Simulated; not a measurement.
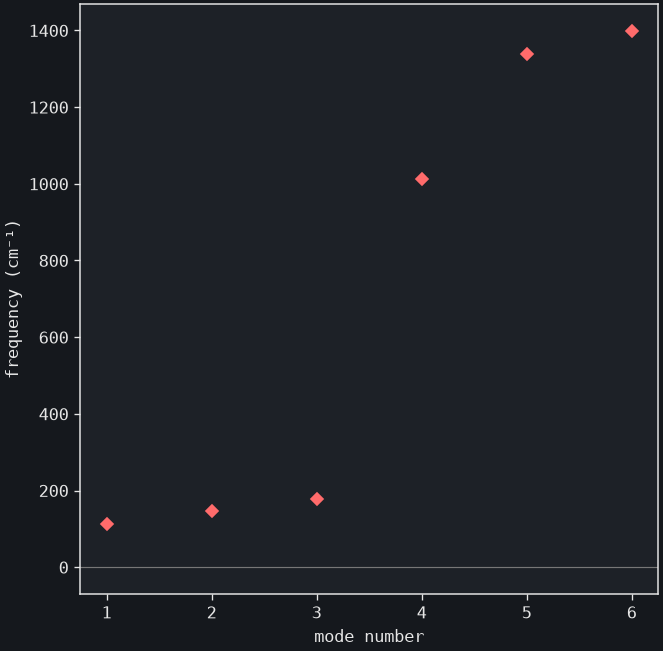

The plot gives the computed zone-centre optical phonon frequencies (the three acoustic modes are left out).

How it was computed, with an electronic-structure code: harmonic phonon frequencies at the zone centre with atoms at rest in the given cell, without the long-range term of polar modes, the three translations left out, imaginary frequencies are negative; plane waves with PAW datasets, Γ-centred k mesh. Level: PBE, no spin polarisation.

For which of these solids was it computed?
A. Ta₂H, C222 (No. 21), 13.1 Å³/atom
B. AsO₂, P1 (No. 1), 16.0 Å³/atom
C. TaMoW, P3m1 (No. 156), 16.6 Å³/atom

Answer. A, Ta₂H: modes from 112.9 to 1398.8 cm⁻¹. The others give: AsO₂, modes from 45.8 to 857.6 cm⁻¹; TaMoW, modes from 143.3 to 214.7 cm⁻¹.

For Ta₂H, limits of the calculation: metal sensitive to the k mesh.

For TaMoW, limits of the calculation: metal sensitive to the k mesh.

Run times: 3 timed runs behind this (PBE phonon) took 5.4 to 25 min of wall time each, on 1 to 4 threads of AMD EPYC 7R43 (Zen 3) or Intel Xeon Platinum 8259CL (Skylake/Cascade Lake). The hosts were shared, and the program was a development build.
